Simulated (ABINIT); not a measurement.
## Geometry relaxation of AlRu (part 2 of 2)

Continued. System: AlRu (Pm-3m, 2 atoms in the cell). Method: Kohn-Sham DFT of a periodic cell, PBE with D3, unnamed-code PAW PBE default generated set, frozen core, no spin polarisation (ABINIT 10.8.3); cutoff 419.06 eV, 7×7×7 k-mesh, fermi-dirac of 0.05 eV. The structure derives from an entry of the Crystallography Open Database.

Geometry of the input (Å; fractional positions):
```
2.9916  0.0000  0.0000
0.0000  2.9916  0.0000
0.0000  0.0000  2.9916
Ru 0.5000  0.5000  0.5000
Al 0.0000  0.0000  0.0000
```

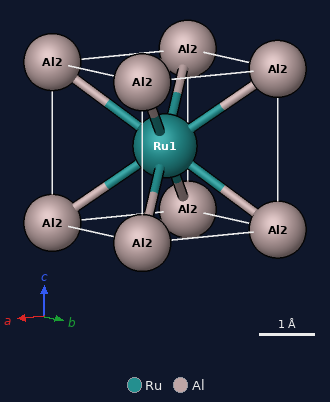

**Figure 1.** The geometry at step 2 of the log (ball-and-stick view of the cell of the calculation, seen at an oblique angle; atoms are numbered from 1 in the order of the input).

**The program's output, continued**
```
--- !ResultsGS
iteration_state: {dtset: 1, itime: 2, icycle: 1, }
comment   : Summary of ground state results
lattice_vectors:
- [  5.6308049,   0.0000000,   0.0000000, ]
- [  0.0000000,   5.6308049,   0.0000000, ]
- [  0.0000000,   0.0000000,   5.6308049, ]
lattice_lengths: [   5.63080,    5.63080,    5.63080, ]
lattice_angles: [ 90.000,  90.000,  90.000, ] # degrees, (23, 13, 12)
lattice_volume:   1.7853010E+02
convergence: {deltae:  2.913E-12, res2:  1.424E-11, residm:  4.404E-06, diffor: null, }
etotal    :  -9.78619817E+01
entropy   :   0.00000000E+00
fermie    :   3.59958183E-01
cartesian_stress_tensor: # hartree/bohr^3
- [  4.95865947E-05,   0.00000000E+00,   0.00000000E+00, ]
- [  0.00000000E+00,   4.95865947E-05,   0.00000000E+00, ]
- [  0.00000000E+00,   0.00000000E+00,   4.95865947E-05, ]
pressure_GPa:  -1.4589E+00
xred      :
- [  5.0000E-01,   5.0000E-01,   5.0000E-01, Ru]
- [  0.0000E+00,   0.0000E+00,   0.0000E+00, Al]
cartesian_forces: # hartree/bohr
- [ -0.00000000E+00,  -0.00000000E+00,  -0.00000000E+00, ]
- [ -0.00000000E+00,  -0.00000000E+00,  -0.00000000E+00, ]
force_length_stats: {min:   0.00000000E+00, max:   0.00000000E+00, mean:   0.00000000E+00, }
...

 Integrated electronic density in atomic spheres:
 ------------------------------------------------
 Atom  Sphere_radius  Integrated_density
    1        2.63806         15.38061511
    2        2.63806          2.68499287

---OUTPUT-----------------------------------------------------------------------

 Cartesian coordinates (xcart) [bohr]
  2.81540246901916E+00  2.81540246901916E+00  2.81540246901915E+00
  0.00000000000000E+00  0.00000000000000E+00  0.00000000000000E+00
 Reduced coordinates (xred)
  5.00000000000000E-01  5.00000000000000E-01  5.00000000000000E-01
  0.00000000000000E+00  0.00000000000000E+00  0.00000000000000E+00
 Cartesian forces (fcart) [Ha/bohr]; max,rms= 0.00000E+00 0.00000E+00 (free atoms)
 -0.00000000000000E+00 -0.00000000000000E+00 -0.00000000000000E+00
 -0.00000000000000E+00 -0.00000000000000E+00 -0.00000000000000E+00
 Gradient of E wrt nuclear positions in reduced coordinates (gred)
  0.00000000000000E+00  0.00000000000000E+00  0.00000000000000E+00
  0.00000000000000E+00  0.00000000000000E+00  0.00000000000000E+00
 Scale of Primitive Cell (acell) [bohr]
  5.63080493803831E+00  5.63080493803831E+00  5.63080493803831E+00
 Real space primitive translations (rprimd) [bohr]
  5.63080493803831E+00  0.00000000000000E+00  0.00000000000000E+00
  0.00000000000000E+00  5.63080493803831E+00  0.00000000000000E+00
  0.00000000000000E+00  0.00000000000000E+00  5.63080493803831E+00
 Unitary Cell Volume (ucvol) [Bohr^3]=  1.78530100065499E+02
 Angles (23,13,12)= [degrees]
  9.00000000000000E+01  9.00000000000000E+01  9.00000000000000E+01
 Lengths [Bohr]
  5.63080493803831E+00  5.63080493803831E+00  5.63080493803831E+00
 Stress tensor in cartesian coordinates (strten) [Ha/bohr^3]
  4.95865946508849E-05  0.00000000000000E+00  0.00000000000000E+00
  0.00000000000000E+00  4.95865946508987E-05  0.00000000000000E+00
  0.00000000000000E+00  0.00000000000000E+00  4.95865946509369E-05
 Total energy (etotal) [Ha]= -9.78619816640779E+01

 Difference of energy with previous step (new-old):
           Absolute (Ha)=-1.96912E-04
           Relative     =-2.01214E-06

--- Iteration: ( 3/50) Internal Cycle: (1/1)
--------------------------------------------------------------------------------

---SELF-CONSISTENT-FIELD CONVERGENCE--------------------------------------------

--- !BeginCycle
iteration_state: {dtset: 1, itime: 3, icycle: 1, }
solver: {iscf: 17, nstep: 80, nline: 4, wfoptalg: 10, }
tolerances: {tolvrs: 1.00E-10, }
...

     iter   Etot(hartree)      deltaE(h)  residm     nres2
 ETOT  1  -97.863840940304    -9.786E+01 2.306E-03 4.517E-01
 ETOT  2  -97.863620461838     2.205E-04 1.183E-05 4.886E-01
 ETOT  3  -97.862005140504     1.615E-03 1.416E-04 4.340E-03
 ETOT  4  -97.862012672268    -7.532E-06 5.787E-06 1.829E-04
 ETOT  5  -97.862012203560     4.687E-07 6.094E-07 5.041E-06
 ETOT  6  -97.862012173894     2.967E-08 1.963E-06 3.582E-07
 ETOT  7  -97.862012172082     1.812E-09 3.139E-07 3.366E-09
 ETOT  8  -97.862012172088    -5.613E-12 8.902E-07 1.836E-10
 ETOT  9  -97.862012172087     5.542E-13 1.523E-07 4.762E-12

 At SCF step    9       nres2   =  4.76E-12 < tolvrs=  1.00E-10 =>converged.

 Cartesian components of stress tensor (hartree/bohr^3)
  sigma(1 1)= -1.30761075E-06  sigma(3 2)=  0.00000000E+00
  sigma(2 2)= -1.30761075E-06  sigma(3 1)=  0.00000000E+00
  sigma(3 3)= -1.30761075E-06  sigma(2 1)=  0.00000000E+00

--- !ResultsGS
iteration_state: {dtset: 1, itime: 3, icycle: 1, }
comment   : Summary of ground state results
lattice_vectors:
- [  5.6176287,   0.0000000,   0.0000000, ]
- [  0.0000000,   5.6176287,   0.0000000, ]
- [  0.0000000,   0.0000000,   5.6176287, ]
lattice_lengths: [   5.61763,    5.61763,    5.61763, ]
lattice_angles: [ 90.000,  90.000,  90.000, ] # degrees, (23, 13, 12)
lattice_volume:   1.7727974E+02
convergence: {deltae:  5.542E-13, res2:  4.762E-12, residm:  1.523E-07, diffor: null, }
etotal    :  -9.78620122E+01
entropy   :   0.00000000E+00
fermie    :   3.63379122E-01
cartesian_stress_tensor: # hartree/bohr^3
- [ -1.30761075E-06,   0.00000000E+00,   0.00000000E+00, ]
- [  0.00000000E+00,  -1.30761075E-06,   0.00000000E+00, ]
- [  0.00000000E+00,   0.00000000E+00,  -1.30761075E-06, ]
pressure_GPa:   3.8471E-02
xred      :
- [  5.0000E-01,   5.0000E-01,   5.0000E-01, Ru]
- [  0.0000E+00,   0.0000E+00,   0.0000E+00, Al]
cartesian_forces: # hartree/bohr
- [ -0.00000000E+00,  -0.00000000E+00,  -0.00000000E+00, ]
- [ -0.00000000E+00,  -0.00000000E+00,  -0.00000000E+00, ]
force_length_stats: {min:   0.00000000E+00, max:   0.00000000E+00, mean:   0.00000000E+00, }
...

 Integrated electronic density in atomic spheres:
 ------------------------------------------------
 Atom  Sphere_radius  Integrated_density
    1        2.63806         15.40980977
    2        2.63806          2.71956141

---OUTPUT-----------------------------------------------------------------------

 Cartesian coordinates (xcart) [bohr]
  2.80881436957033E+00  2.80881436957033E+00  2.80881436957033E+00
  0.00000000000000E+00  0.00000000000000E+00  0.00000000000000E+00
 Reduced coordinates (xred)
  5.00000000000000E-01  5.00000000000000E-01  5.00000000000000E-01
  0.00000000000000E+00  0.00000000000000E+00  0.00000000000000E+00
 Cartesian forces (fcart) [Ha/bohr]; max,rms= 0.00000E+00 0.00000E+00 (free atoms)
 -0.00000000000000E+00 -0.00000000000000E+00 -0.00000000000000E+00
 -0.00000000000000E+00 -0.00000000000000E+00 -0.00000000000000E+00
 Gradient of E wrt nuclear positions in reduced coordinates (gred)
  0.00000000000000E+00  0.00000000000000E+00  0.00000000000000E+00
  0.00000000000000E+00  0.00000000000000E+00  0.00000000000000E+00
 Scale of Primitive Cell (acell) [bohr]
  5.61762873914066E+00  5.61762873914066E+00  5.61762873914066E+00
 Real space primitive translations (rprimd) [bohr]
  5.61762873914066E+00  0.00000000000000E+00  0.00000000000000E+00
  0.00000000000000E+00  5.61762873914066E+00  0.00000000000000E+00
  0.00000000000000E+00  0.00000000000000E+00  5.61762873914066E+00
 Unitary Cell Volume (ucvol) [Bohr^3]=  1.77279738233933E+02
 Angles (23,13,12)= [degrees]
  9.00000000000000E+01  9.00000000000000E+01  9.00000000000000E+01
 Lengths [Bohr]
  5.61762873914066E+00  5.61762873914066E+00  5.61762873914066E+00
 Stress tensor in cartesian coordinates (strten) [Ha/bohr^3]
 -1.30761074864510E-06  0.00000000000000E+00  0.00000000000000E+00
  0.00000000000000E+00 -1.30761074865204E-06  0.00000000000000E+00
  0.00000000000000E+00  0.00000000000000E+00 -1.30761074870756E-06
 Total energy (etotal) [Ha]= -9.78620121720873E+01

 Difference of energy with previous step (new-old):
           Absolute (Ha)=-3.05080E-05
           Relative     =-3.11745E-07

--- Iteration: ( 4/50) Internal Cycle: (1/1)
--------------------------------------------------------------------------------

---SELF-CONSISTENT-FIELD CONVERGENCE--------------------------------------------

--- !BeginCycle
iteration_state: {dtset: 1, itime: 4, icycle: 1, }
solver: {iscf: 17, nstep: 80, nline: 4, wfoptalg: 10, }
tolerances: {tolvrs: 1.00E-10, }
...

     iter   Etot(hartree)      deltaE(h)  residm     nres2
 ETOT  1  -97.862013407282    -9.786E+01 2.550E-07 3.076E-04
 ETOT  2  -97.862013324621     8.266E-08 4.156E-08 3.408E-04
 ETOT  3  -97.862012188951     1.136E-06 1.121E-07 3.581E-06
 ETOT  4  -97.862012192603    -3.652E-09 5.094E-08 9.070E-08
 ETOT  5  -97.862012192388     2.149E-10 3.215E-08 2.328E-09
 ETOT  6  -97.862012192371     1.684E-11 3.181E-08 2.353E-10
 ETOT  7  -97.862012192370     1.108E-12 2.515E-08 3.311E-12

 At SCF step    7       nres2   =  3.31E-12 < tolvrs=  1.00E-10 =>converged.

 Cartesian components of stress tensor (hartree/bohr^3)
  sigma(1 1)=  1.74253933E-08  sigma(3 2)=  0.00000000E+00
  sigma(2 2)=  1.74253933E-08  sigma(3 1)=  0.00000000E+00
  sigma(3 3)=  1.74253933E-08  sigma(2 1)=  0.00000000E+00

--- !ResultsGS
iteration_state: {dtset: 1, itime: 4, icycle: 1, }
comment   : Summary of ground state results
lattice_vectors:
- [  5.6179650,   0.0000000,   0.0000000, ]
- [  0.0000000,   5.6179650,   0.0000000, ]
- [  0.0000000,   0.0000000,   5.6179650, ]
lattice_lengths: [   5.61796,    5.61796,    5.61796, ]
lattice_angles: [ 90.000,  90.000,  90.000, ] # degrees, (23, 13, 12)
lattice_volume:   1.7731157E+02
convergence: {deltae:  1.108E-12, res2:  3.311E-12, residm:  2.515E-08, diffor: null, }
etotal    :  -9.78620122E+01
entropy   :   0.00000000E+00
fermie    :   3.63291426E-01
cartesian_stress_tensor: # hartree/bohr^3
- [  1.74253933E-08,   0.00000000E+00,   0.00000000E+00, ]
- [  0.00000000E+00,   1.74253933E-08,   0.00000000E+00, ]
- [  0.00000000E+00,   0.00000000E+00,   1.74253933E-08, ]
pressure_GPa:  -5.1267E-04
xred      :
- [  5.0000E-01,   5.0000E-01,   5.0000E-01, Ru]
- [  0.0000E+00,   0.0000E+00,   0.0000E+00, Al]
cartesian_forces: # hartree/bohr
- [ -0.00000000E+00,  -0.00000000E+00,  -0.00000000E+00, ]
- [ -0.00000000E+00,  -0.00000000E+00,  -0.00000000E+00, ]
force_length_stats: {min:   0.00000000E+00, max:   0.00000000E+00, mean:   0.00000000E+00, }
...

 Integrated electronic density in atomic spheres:
 ------------------------------------------------
 Atom  Sphere_radius  Integrated_density
    1        2.63806         15.40995103
    2        2.63806          2.71950403

---OUTPUT-----------------------------------------------------------------------

 Cartesian coordinates (xcart) [bohr]
  2.80898248055755E+00  2.80898248055755E+00  2.80898248055755E+00
  0.00000000000000E+00  0.00000000000000E+00  0.00000000000000E+00
 Reduced coordinates (xred)
  5.00000000000000E-01  5.00000000000000E-01  5.00000000000000E-01
  0.00000000000000E+00  0.00000000000000E+00  0.00000000000000E+00
 Cartesian forces (fcart) [Ha/bohr]; max,rms= 0.00000E+00 0.00000E+00 (free atoms)
 -0.00000000000000E+00 -0.00000000000000E+00 -0.00000000000000E+00
 -0.00000000000000E+00 -0.00000000000000E+00 -0.00000000000000E+00
 Gradient of E wrt nuclear positions in reduced coordinates (gred)
  0.00000000000000E+00  0.00000000000000E+00  0.00000000000000E+00
  0.00000000000000E+00  0.00000000000000E+00  0.00000000000000E+00
 Scale of Primitive Cell (acell) [bohr]
  5.61796496111510E+00  5.61796496111510E+00  5.61796496111511E+00
 Real space primitive translations (rprimd) [bohr]
  5.61796496111510E+00  0.00000000000000E+00  0.00000000000000E+00
  0.00000000000000E+00  5.61796496111510E+00  0.00000000000000E+00
  0.00000000000000E+00  0.00000000000000E+00  5.61796496111511E+00
 Unitary Cell Volume (ucvol) [Bohr^3]=  1.77311571368826E+02
 Angles (23,13,12)= [degrees]
  9.00000000000000E+01  9.00000000000000E+01  9.00000000000000E+01
 Lengths [Bohr]
  5.61796496111510E+00  5.61796496111510E+00  5.61796496111511E+00
 Stress tensor in cartesian coordinates (strten) [Ha/bohr^3]
  1.74253932880286E-08  0.00000000000000E+00  0.00000000000000E+00
  0.00000000000000E+00  1.74253933123147E-08  0.00000000000000E+00
  0.00000000000000E+00  0.00000000000000E+00  1.74253932984370E-08
 Total energy (etotal) [Ha]= -9.78620121923703E+01

 Difference of energy with previous step (new-old):
           Absolute (Ha)=-2.02830E-08
           Relative     =-2.07261E-10

 At Broyd/MD step   4, gradients are converged :
  max grad (force/stress) = 1.7425E-06 < tolmxf= 2.0000E-05 ha/bohr (free atoms)

================================================================================

 ----iterations are completed or convergence reached----

 Mean square residual over all n,k,spin=   93.103E-12; max=  25.150E-09
 reduced coordinates (array xred) for    2 atoms
       0.500000000000      0.500000000000      0.500000000000
       0.000000000000      0.000000000000      0.000000000000
 rms dE/dt=  0.0000E+00; max dE/dt=  0.0000E+00; dE/dt below (all hartree)
    1       0.000000000000      0.000000000000      0.000000000000
    2       0.000000000000      0.000000000000      0.000000000000

 cartesian coordinates (angstrom) at end:
    1      1.48644951352841     1.48644951352841     1.48644951352841
    2      0.00000000000000     0.00000000000000     0.00000000000000

 cartesian forces (hartree/bohr) at end:
    1     -0.00000000000000    -0.00000000000000    -0.00000000000000
    2     -0.00000000000000    -0.00000000000000    -0.00000000000000
 frms,max,avg= 0.0000000E+00 0.0000000E+00   0.000E+00  0.000E+00  0.000E+00 h/b

 cartesian forces (eV/Angstrom) at end:
    1     -0.00000000000000    -0.00000000000000    -0.00000000000000
    2     -0.00000000000000    -0.00000000000000    -0.00000000000000
 frms,max,avg= 0.0000000E+00 0.0000000E+00   0.000E+00  0.000E+00  0.000E+00 e/A
 length scales=  5.617964961115  5.617964961115  5.617964961115 bohr
              =  2.972899027057  2.972899027057  2.972899027057 angstroms
 Fermi (or HOMO) energy (hartree) =   0.36329   Average Vxc (hartree)=  -0.45776
 Eigenvalues (hartree) for nkpt=  20  k points:
 kpt#   1, nband= 14, wtk=  0.00292, kpt=  0.0000  0.0000  0.0000 (reduced coord)
  -2.27631   -1.17203   -1.17203   -1.17203    0.00279    0.22714    0.22714    0.36904
   0.36904    0.36904    0.58878    0.58878    0.58878    0.76769
      occupation numbers for kpt#   1
   2.00000    2.00000    2.00000    2.00000    2.00000    2.00000    2.00000    0.08387
   0.08387    0.08387    0.00000    0.00000    0.00000    0.00000
 prteigrs : prtvol=0 or 1, do not print more k-points.

--- !EnergyTerms
iteration_state     : {dtset: 1, itime: 4, icycle: 1, }
comment             : Components of total free energy in Hartree
kinetic             :  2.00082002168601E+01
hartree             :  2.32671606213616E+01
xc                  : -8.55109307506771E+00
Ewald energy        : -7.37695669982010E+01
psp_core            :  4.63640704736705E+00
local_psp           : -7.00665315166893E+01
PAW spherical_terms :  6.64479086597733E+00
VdWaals_dft_d       : -3.07423272061850E-02
internal            : -9.78613751655980E+01
'-kT*entropy'       : -6.36810556557731E-04
total_energy        : -9.78620119761546E+01
total_energy_eV     : -2.66296100669196E+03
...

--- !EnergyTermsDC
iteration_state     : {dtset: 1, itime: 4, icycle: 1, }
comment             : '"Double-counting" decomposition of free energy'
band_energy         : -8.79910616283253E+00
Ewald energy        : -7.37695669982010E+01
psp_core            :  4.63640704736705E+00
xc_dc               : -2.18467916014159E+01
PAW spherical_terms :  1.94842466047481E+00
VdWaals_dft_d       : -3.07423272061850E-02
internal            : -9.78613753818137E+01
'-kT*entropy'       : -6.36810556557731E-04
total_energy_dc     : -9.78620121923703E+01
total_energy_dc_eV  : -2.66296101257549E+03
...

--- !EnergyTermsWithPAWCore
iteration_state     : {dtset: 1, itime: 4, icycle: 1, }
comment             : 'Components of total free energy, including PAW core contributions'
Total energy        : -4.67050914593621E+03
Total energy DC     : -4.67050914615242E+03
Total energy (eV)   : -1.27091028335457E+05
Total energy DC (eV): -1.27091028341340E+05
...

 Cartesian components of stress tensor (hartree/bohr^3)
  sigma(1 1)=  1.74253933E-08  sigma(3 2)=  0.00000000E+00
  sigma(2 2)=  1.74253933E-08  sigma(3 1)=  0.00000000E+00
  sigma(3 3)=  1.74253933E-08  sigma(2 1)=  0.00000000E+00

-Cartesian components of stress tensor (GPa)         [Pressure= -5.1267E-04 GPa]
- sigma(1 1)=  5.12672770E-04  sigma(3 2)=  0.00000000E+00
- sigma(2 2)=  5.12672771E-04  sigma(3 1)=  0.00000000E+00
- sigma(3 3)=  5.12672771E-04  sigma(2 1)=  0.00000000E+00

== END DATASET(S) ==============================================================
================================================================================

 -outvars: echo values of variables after computation  --------
            acell      5.6179649611E+00  5.6179649611E+00  5.6179649611E+00 Bohr
           etotal     -9.7862012192E+01
            fcart     -0.0000000000E+00 -0.0000000000E+00 -0.0000000000E+00
                      -0.0000000000E+00 -0.0000000000E+00 -0.0000000000E+00
           strten      1.7425393288E-08  1.7425393312E-08  1.7425393298E-08
                       0.0000000000E+00  0.0000000000E+00  0.0000000000E+00
           xangst      1.4864495135E+00  1.4864495135E+00  1.4864495135E+00
                       0.0000000000E+00  0.0000000000E+00  0.0000000000E+00
             xred      5.0000000000E-01  5.0000000000E-01  5.0000000000E-01
                       0.0000000000E+00  0.0000000000E+00  0.0000000000E+00
 Calculation completed.
```

**Trajectory as extended XYZ (Å, eV, eV/Å), 4 frames, from step=0 to step=3**
```
2
Lattice="2.9916 0.0000 0.0000 0.0000 2.9916 0.0000 0.0000 0.0000 2.9916" Properties=species:S:1:pos:R:3:forces:R:3 step=0 energy=-2662.95482
Ru    1.4958    1.4958    1.4958    0.0000   0.0000   0.0000
Al    0.0000    0.0000    0.0000    0.0000   0.0000   0.0000
2
Lattice="2.9797 0.0000 0.0000 0.0000 2.9797 0.0000 0.0000 0.0000 2.9797" Properties=species:S:1:pos:R:3:forces:R:3 step=1 energy=-2662.96018
Ru    1.4898    1.4898    1.4898    0.0000   0.0000   0.0000
Al    0.0000    0.0000    0.0000    0.0000   0.0000   0.0000
2
Lattice="2.9727 0.0000 0.0000 0.0000 2.9727 0.0000 0.0000 0.0000 2.9727" Properties=species:S:1:pos:R:3:forces:R:3 step=2 energy=-2662.96101
Ru    1.4864    1.4864    1.4864    0.0000   0.0000   0.0000
Al    0.0000    0.0000    0.0000    0.0000   0.0000   0.0000
2
Lattice="2.9729 0.0000 0.0000 0.0000 2.9729 0.0000 0.0000 0.0000 2.9729" Properties=species:S:1:pos:R:3:forces:R:3 step=3 energy=-2662.96101
Ru    1.4865    1.4865    1.4865    0.0000   0.0000   0.0000
Al    0.0000    0.0000    0.0000    0.0000   0.0000   0.0000
```

**Key numbers**

| quantity | value |
| --- | --- |
| outcome | converged |
| space group (tolerance 0.01 Å) | Pm-3m (221) |
| electrons treated | 19 |
| free energy | −2662.9610 eV |
| Fermi energy | 9.886 eV |
| gap on the k-point mesh | none (metallic) |
| pressure | 0.00 GPa |
| final volume | 26.27 Å³ |
| largest force (length of the vector) at the end | under 0.001 eV/Å |
| final cell | a = 2.973 Å, b = 2.973 Å, c = 2.973 Å, α = 90.00°, β = 90.00°, γ = 90.00° |
| hardware | 1 thread of Arm Neoverse V1, 24 GiB of memory available, shared host |
